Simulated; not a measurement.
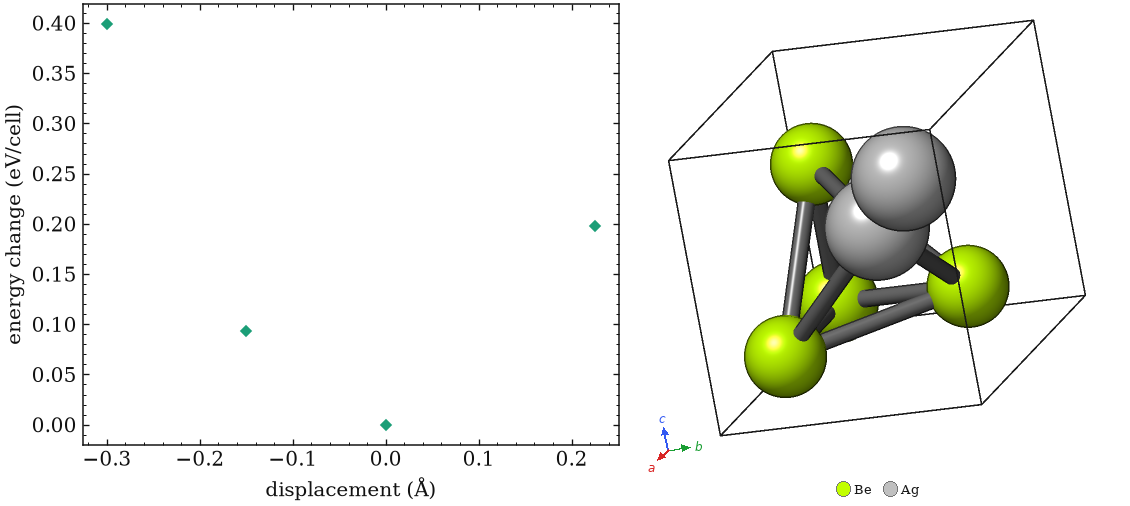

The figure shows the energy change against displacement for Be₂Ag, space group Fd-3m (No. 227). The cell is drawn beside the plot.

Starting cell:
```
CELL_PARAMETERS angstrom
0.00000 3.17016 3.17016
3.17016 0.00000 3.17016
3.17016 3.17016 0.00000
ATOMIC_POSITIONS crystal
Be 0.12500 0.12500 0.12500
Be 0.62500 0.12500 0.12500
Be 0.12500 0.12500 0.62500
Be 0.12500 0.62500 0.12500
Ag 0.50000 0.50000 0.50000
Ag 0.75000 0.75000 0.75000
```

Calculation: one atom of a crystal moved along a line, all else fixed, by plane-wave density functional theory with PAW datasets, free energies less that of the undisturbed cell, pressure positive in compression; scalar-relativistic. Level: PBEsol, no spin polarisation.

- wave cutoff: 420 eV
- k mesh: 14×14×14
- occupations: Gaussian
- smearing width: 0.15 eV
- k shift: (0, 0, 0) (mesh steps)
- start: relaxed
- moved atom: 5
- direction: (0.3015, 0.3015, −0.9045) (Cartesian unit vector)

From this curve and the settings, what does the calculation give for the force along the direction (sum over moved atoms) and pressure at the same points?

The force along the direction (sum over moved atoms) falls from 2.86 eV/Å at displacement −0.300 Å to −1.77 eV/Å at 0.225 Å, and changes sign near 0.00 Å. The pressure goes from 3.465 GPa at displacement −0.300 Å to 1.790 GPa at 0.225 Å, not monotonically, with a low of 0.037 GPa at 0.000 Å.

```csv
displacement (Å),force along the direction (sum over moved atoms) (eV/Å),pressure (GPa)
-0.300,2.86,3.465
-0.150,1.28,0.861
0.000,0.00,0.037
0.225,-1.77,1.790
```

Cost: 4 of the runs behind this (PBEsol single point; inputs of 6 atoms) took 7.2 s to 1.8 min of wall time each, on one thread of Arm Neoverse V2. Launch command: `dft run input.yaml --threads 1 --pin off --max-ram 2560MiB --backend cpu --events-out ev --progress --plain --runs-dir out`. The hosts were shared, so the times are rough. The program was a development build.
